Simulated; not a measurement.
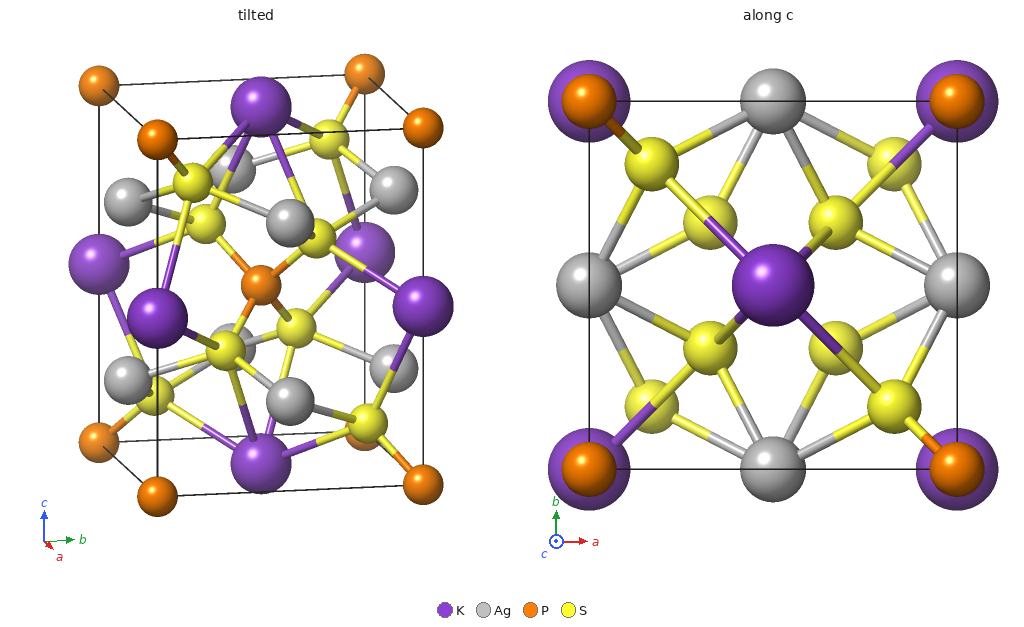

Figure: ball-and-stick view slightly off an axis and along the c axis. One conventional unit cell is framed, with atoms on its boundary repeated.

> Give the chemical formula.

KAg2PS4. The cell holds 2 K, 4 Ag, 2 P, 8 S, counting shared atoms by their share.

> What are the crystal system and the lattice centring?

Body-centred tetragonal.

> What is the Hermann-Mauguin symbol of the space group?

I-42m (No. 121), with K on 2b, Ag on 4d, P on 2a and S on 8i.

> What surrounds each S atom?

Two K, two Ag and one P.

> Describe the connectivity.

The bonds build a three-dimensional framework.

Origin of the cell: a structure as deposited in the Crystallography Open Database. The cell was then strained or its atoms displaced on purpose. A calculation with the program used it as input.

At this level of theory the cell isn't at rest (force components up to 0.6 eV/Å), so its distances can differ from those at equilibrium, the more so the softer the solid.

Run time: the PBE single point behind this (8 atoms in its input) needed 21 s of wall time on one thread of Intel Xeon Platinum 8488C (Sapphire Rapids), with a peak memory of 0.65 GiB. The host was shared, and the program was a development build.
